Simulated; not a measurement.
Given this structure:

```cif
data_structure
_symmetry_space_group_name_H-M 'P 1'
_symmetry_Int_Tables_number 1
_cell_length_a 3.8707
_cell_length_b 3.8707
_cell_length_c 3.8707
_cell_angle_alpha 90.000
_cell_angle_beta 90.000
_cell_angle_gamma 90.000
_cell_volume 57.99
loop_
_atom_site_label
_atom_site_type_symbol
_atom_site_fract_x
_atom_site_fract_y
_atom_site_fract_z
_atom_site_occupancy
Ir1 Ir 0.00000 0.00000 0.00000 1
Ir2 Ir 0.00000 0.50000 0.50000 1
Ir3 Ir 0.50000 0.00000 0.50000 1
Ir4 Ir 0.50000 0.50000 0.00000 1
```

Work out the structure from the coordinates.

Answer. The element is iridium. The lattice is face-centred cubic and the space group Fm-3m (No. 225). The prototype is face-centred cubic (Cu type). The cell holds four atoms. Ir bonds to twelve Ir in a cuboctahedral arrangement at 2.74 Å. The bonds build a three-dimensional framework.

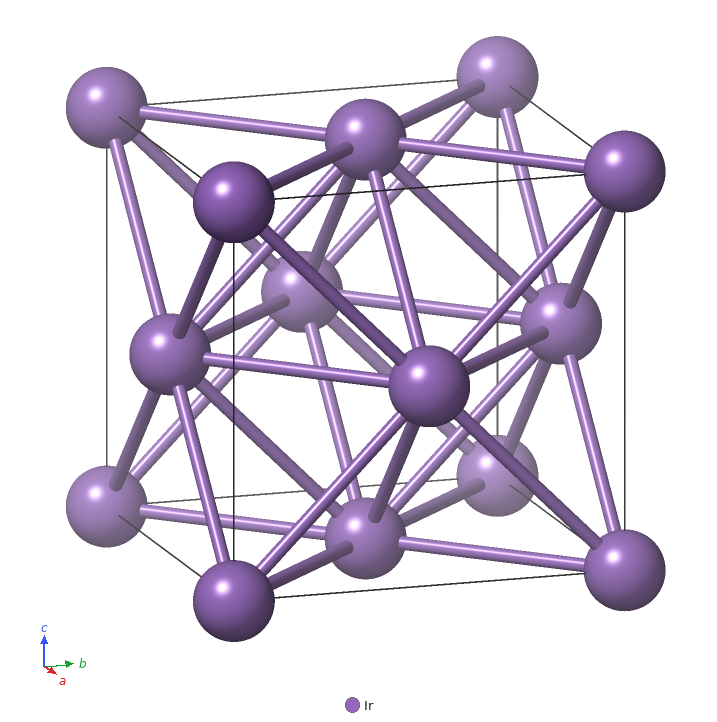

Crystal structure, ball-and-stick style, seen slightly off an axis. One conventional unit cell is outlined, and atoms on its boundary appear in each equivalent place.

The structure was taken from a structure based on an entry of the Crystallography Open Database. Earlier steps of the study may have refined or changed the cell and positions. The program was used for an electronic-structure calculation on it.

Cost: the PBE single point behind this (6 atoms in its input) took 9.3 s on 4 threads of Intel Xeon Platinum 8259CL (Skylake/Cascade Lake), with a peak memory of 0.95 GiB. The command was `dft run input.yaml --threads 4 --pin off --max-ram 11264MiB --backend cpu --events-out ev --progress --plain --runs-dir out`. The host was shared, so the time is rough. The program was a development build.
